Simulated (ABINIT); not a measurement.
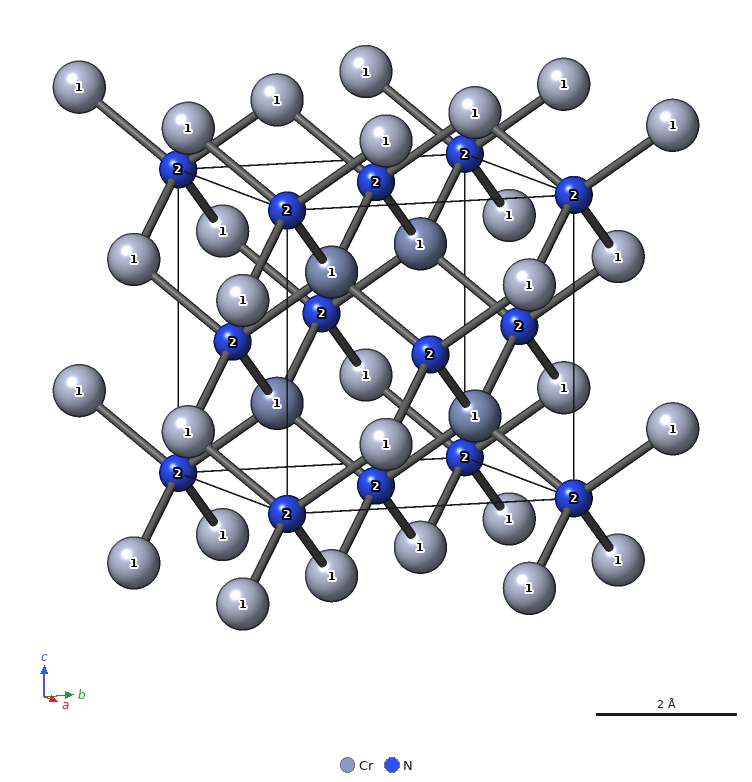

The structure (ball-and-stick view of the cell 4 times as large as that of the calculation, set on its symmetry axes, seen slightly off an axis; neighbours outside the cell are drawn fainter; atoms are numbered from 1 in the order of the input). An atom can appear more than once, as a periodic image. Near neighbours in the periodic cell (some may lie outside the picture): Cr has 4 N at 1.91 Å; N has 4 Cr at 1.91 Å.

CrN: optical-spectrum calculation (part 1 of 2)

CrN (2 atoms in the cell), computed with Kohn-Sham DFT of a periodic cell, LDA, PseudoDojo NC SR LDA v0.4.1 standard, spin-polarised (ABINIT 10.8.3).

The structure derives from a Materials Project entry.

## The program's output
```
.Version 10.8.3 of ABINIT
 DATASET    1 : space group F-4 3 m (#216); Bravais cF (face-center cubic)
================================================================================
 Values of the parameters that define the memory need for DATASET  1.
     intxc =       0    ionmov =       0      iscf =       7    lmnmax =       6
     lnmax =       6     mgfft =      36  mpssoang =       3    mqgrid =    3001
     natom =       2  nloc_mem =       1    nspden =       2   nspinor =       1
    nsppol =       2      nsym =      24    n1xccc =    2501    ntypat =       2
    occopt =       3   xclevel =       1
       mpw =        1762          nfft =       46656          nkpt =          28
================================================================================
================================================================================

 DATASET    2 : space group F-4 3 m (#216); Bravais cF (face-center cubic)
================================================================================
 Values of the parameters that define the memory need for DATASET  2.
     intxc =       0    ionmov =       0      iscf =      -3    lmnmax =       6
     lnmax =       6     mgfft =      36  mpssoang =       3    mqgrid =    3001
     natom =       2  nloc_mem =       1    nspden =       2   nspinor =       1
    nsppol =       2      nsym =      24    n1xccc =    2501    ntypat =       2
    occopt =       3   xclevel =       1
       mpw =        1762          nfft =       46656          nkpt =          28
================================================================================
================================================================================

 DATASET    3 : space group F-4 3 m (#216); Bravais cF (face-center cubic)
================================================================================
 Values of the parameters that define the memory need for DATASET  3.
     intxc =       0    ionmov =       0      iscf =       7    lmnmax =       6
     lnmax =       6     mgfft =      36  mpssoang =       3    mqgrid =    3001
     natom =       2  nloc_mem =       1    nspden =       2   nspinor =       1
    nsppol =       2      nsym =      24    n1xccc =    2501    ntypat =       2
    occopt =       3   xclevel =       1
       mpw =        1762          nfft =       46656          nkpt =          28
================================================================================
================================================================================

--------------------------------------------------------------------------------
------------- Echo of variables that govern the present computation ------------
--------------------------------------------------------------------------------
 -outvars: echo values of preprocessed input variables --------
            acell      1.8897261259E+00  1.8897261259E+00  1.8897261259E+00 Bohr
              amu      5.19961000E+01  1.40067400E+01
             ecut      4.00000000E+01 Hartree
           getden1          0
           getden2          1
           getden3          0
           getwfk1          0
           getwfk2          0
           getwfk3          2
             iscf1          7
             iscf2         -3
             iscf3          7
              ixc           7
           jdtset        1    2    3
         kptrlatt        6   -6    6     -6    6    6     -6   -6    6
          kptrlen      4.98855546E+01
            natom           2
            nband1         15
            nband2         22
            nband3         18
           nbdbuf1          0
           nbdbuf2          4
           nbdbuf3          0
           ndtset           3
            ngfft          36      36      36
             nkpt          28
           nspden           2
           nsppol           2
            nstep1         80
            nstep2        120
            nstep3         80
             nsym          24
           ntypat           2
           occopt           3
        optdriver1          0
        optdriver2          0
        optdriver3          8
           prtden1          1
           prtden2          0
           prtden3          1
        prtebands           0
           prteig           0
           prtevk1          0
           prtevk2          0
           prtevk3          1
            prtwf1          0
            prtwf2          1
            prtwf3          1
            rprim      0.0000000000E+00  2.1998582200E+00  2.1998582200E+00
                       2.1998582200E+00  0.0000000000E+00  2.1998582200E+00
                       2.1998582200E+00  2.1998582200E+00  0.0000000000E+00
           shiftk      5.00000000E-01  5.00000000E-01  5.00000000E-01
          spgroup         216
           spinat      0.0000000000E+00  0.0000000000E+00  3.0000000000E+00
                       0.0000000000E+00  0.0000000000E+00  0.0000000000E+00
           tolvrs1     1.00000000E-12
           tolvrs2     0.00000000E+00
           tolvrs3     0.00000000E+00
           tolwfr1     0.00000000E+00
           tolwfr2     1.00000000E-12
           tolwfr3     0.00000000E+00
           tsmear      1.83747000E-03 Hartree
            typat      1  2
         wfk_task1          0
         wfk_task2          0
         wfk_task3          7
           xangst      3.2997873300E+00  3.2997873300E+00  3.2997873300E+00
                       0.0000000000E+00  0.0000000000E+00  0.0000000000E+00
            xcart      6.2356943274E+00  6.2356943274E+00  6.2356943274E+00
                       0.0000000000E+00  0.0000000000E+00  0.0000000000E+00
             xred      7.5000000000E-01  7.5000000000E-01  7.5000000000E-01
                       0.0000000000E+00  0.0000000000E+00  0.0000000000E+00
            znucl       24.00000    7.00000

================================================================================

 chkinp: Checking input parameters for consistency, jdtset=   1.

 chkinp: Checking input parameters for consistency, jdtset=   2.

 chkinp: Checking input parameters for consistency, jdtset=   3.

================================================================================
== DATASET  1 ==================================================================

--- !DatasetInfo
iteration_state: {dtset: 1, }
dimensions: {natom: 2, nkpt: 28, mband: 15, nsppol: 2, nspinor: 1, nspden: 2, mpw: 1762, }
cutoff_energies: {ecut:  40.0, pawecutdg:  -1.0, }
electrons: {nelect:   1.90000000E+01, charge:   0.00000000E+00, occopt:   3.00000000E+00, tsmear:   1.83747000E-03, }
meta: {optdriver: 0, ionmov: 0, optcell: 0, iscf: 7, paral_kgb: 0, }
...

 Exchange-correlation functional for the present dataset will be:
  LDA: Perdew-Wang 92 LSD fit to Ceperley-Alder data - ixc=7
  J.P.Perdew and Y.Wang, PRB 45, 13244 (1992)

 Real(R)+Recip(G) space primitive vectors, cartesian coordinates (Bohr,Bohr^-1):
 R(1)=  0.0000000  4.1571296  4.1571296  G(1)= -0.1202753  0.1202753  0.1202753
 R(2)=  4.1571296  0.0000000  4.1571296  G(2)=  0.1202753 -0.1202753  0.1202753
 R(3)=  4.1571296  4.1571296  0.0000000  G(3)=  0.1202753  0.1202753 -0.1202753
 Unit cell volume ucvol=  1.4368475E+02 bohr^3
 Angles (23,13,12)=  6.00000000E+01  6.00000000E+01  6.00000000E+01 degrees

 getcut: wavevector=  0.0000  0.0000  0.0000  ngfft=  36  36  36
         ecut(hartree)=     40.000   => boxcut(ratio)=   2.15079

--- Pseudopotential description ------------------------------------------------
- pspini: atom type   1  psp file is ./Cr.upf
  24.00000  14.00000  180309                  znucl, zion, pspdat
12 -1012 2 -1 1600                            pspcod,pspxc,lmax,lloc,mmax
     nproj     2     2     2

- pspini: atom type   2  psp file is ./N.upf
   7.00000   5.00000  180309                  znucl, zion, pspdat
12 -1012 1 -1 1058                            pspcod,pspxc,lmax,lloc,mmax
     nproj     2     2     0

   4.30266932E+02                                ecore*ucvol(ha*bohr**3)
--------------------------------------------------------------------------------

================================================================================

--- !BeginCycle
iteration_state: {dtset: 1, }
solver: {iscf: 7, nstep: 80, nline: 4, wfoptalg: 0, }
tolerances: {tolvrs: 1.00E-12, }
...

     iter   Etot(hartree)      deltaE(h)  residm     vres2   difmagsph maxmagsph
 ETOT  1  -98.656419733676    -9.866E+01 2.857E-01 5.713E+03 1.525E+00 1.525E+00
 ETOT  2  -93.214300232466     5.442E+00 9.803E-02 5.109E+04 7.639E-01 7.612E-01
 ETOT  3  -99.296872628858    -6.083E+00 5.705E-02 3.921E+02 7.014E-01 1.463E+00
 ETOT  4  -99.326972580820    -3.010E-02 4.333E-03 1.262E+02 6.115E-02 1.524E+00
 ETOT  5  -99.340715857820    -1.374E-02 1.487E-03 4.636E+00 1.126E-01 1.636E+00
 ETOT  6  -99.341227955562    -5.121E-04 3.567E-04 2.994E-01 2.377E-02 1.660E+00
 ETOT  7  -99.341291073934    -6.312E-05 6.225E-05 3.367E-01 4.565E-02 1.706E+00
 ETOT  8  -99.341353854576    -6.278E-05 1.328E-05 1.063E-03 4.474E-02 1.750E+00
 ETOT  9  -99.341353881907    -2.733E-08 2.600E-06 1.665E-03 1.221E-03 1.749E+00
 ETOT 10  -99.341354116070    -2.342E-07 5.589E-07 2.254E-05 1.401E-03 1.751E+00
 ETOT 11  -99.341354119789    -3.719E-09 1.053E-07 1.496E-06 1.566E-04 1.751E+00
 ETOT 12  -99.341354119962    -1.731E-10 2.239E-08 1.008E-08 2.002E-05 1.751E+00
 ETOT 13  -99.341354119962     7.958E-13 4.435E-09 5.592E-10 1.413E-06 1.751E+00
 ETOT 14  -99.341354119962     1.421E-14 9.600E-10 6.292E-12 4.068E-08 1.751E+00
 ETOT 15  -99.341354119962    -1.990E-13 1.867E-10 2.857E-13 1.446E-07 1.751E+00

 At SCF step   15       vres2   =  2.86E-13 < tolvrs=  1.00E-12 =>converged.

 Cartesian components of stress tensor (hartree/bohr^3)
  sigma(1 1)=  5.80043648E-04  sigma(3 2)=  0.00000000E+00
  sigma(2 2)=  5.80043648E-04  sigma(3 1)=  0.00000000E+00
  sigma(3 3)=  5.80043648E-04  sigma(2 1)=  0.00000000E+00

--- !ResultsGS
iteration_state: {dtset: 1, }
comment   : Summary of ground state results
lattice_vectors:
- [  0.0000000,   4.1571296,   4.1571296, ]
- [  4.1571296,   0.0000000,   4.1571296, ]
- [  4.1571296,   4.1571296,   0.0000000, ]
lattice_lengths: [   5.87907,    5.87907,    5.87907, ]
lattice_angles: [ 60.000,  60.000,  60.000, ] # degrees, (23, 13, 12)
lattice_volume:   1.4368475E+02
convergence: {deltae: -1.990E-13, res2:  2.857E-13, residm:  1.867E-10, diffor: null, }
etotal    :  -9.93413541E+01
entropy   :   0.00000000E+00
fermie    :   3.38356473E-01
cartesian_stress_tensor: # hartree/bohr^3
- [  5.80043648E-04,   0.00000000E+00,   0.00000000E+00, ]
- [  0.00000000E+00,   5.80043648E-04,   0.00000000E+00, ]
- [  0.00000000E+00,   0.00000000E+00,   5.80043648E-04, ]
pressure_GPa:  -1.7065E+01
xred      :
- [  7.5000E-01,   7.5000E-01,   7.5000E-01, Cr]
- [  0.0000E+00,   0.0000E+00,   0.0000E+00,  N]
cartesian_forces: # hartree/bohr
- [ -1.26507308E-31,  -1.26507308E-31,   3.79521925E-31, ]
- [  1.26507308E-31,   1.26507308E-31,  -3.79521925E-31, ]
force_length_stats: {min:   4.19577275E-31, max:   4.19577275E-31, mean:   4.19577275E-31, }
...

 Integrated electronic and magnetization densities in atomic spheres:
 ------------------------------------------------------------------------------------------------------------
 Radius=ratsph(iatom), smearing ratsm=  0.0000. Diff(up-dn)=approximate z local magnetic moment.
    Atom    Radius    up_density   dn_density  Total(up+dn)  Diff(up-dn)
    1 Cr   2.00000     6.814787     5.064097     11.878884     1.750689
    2  N   2.00000     2.605967     2.668323      5.274290    -0.062357
 ------------------------------------------------------------------------------------------------------------
  Sum:                 9.420753     7.732421     17.153174     1.688332
 Total magnetization (from the atomic spheres):                1.688332
 Total magnetization (exact up - dn):                          1.837285

================================================================================

 ----iterations are completed or convergence reached----

 Mean square residual over all n,k,spin=   28.806E-14; max=  18.665E-11
 reduced coordinates (array xred) for    2 atoms
       0.750000000000      0.750000000000      0.750000000000
       0.000000000000      0.000000000000      0.000000000000
 rms dE/dt=  1.4875E-30; max dE/dt=  2.1036E-30; dE/dt below (all hartree)
    1      -0.000000000000     -0.000000000000      0.000000000000
    2       0.000000000000      0.000000000000      0.000000000000

 cartesian coordinates (angstrom) at end:
    1      3.29978733000000     3.29978733000000     3.29978733000000
    2      0.00000000000000     0.00000000000000     0.00000000000000
```

Timing: the ABINIT run behind this (2 atoms in its input) took 2.8 min of wall time on one thread of Arm Neoverse V1. The host was shared, so the time is rough.
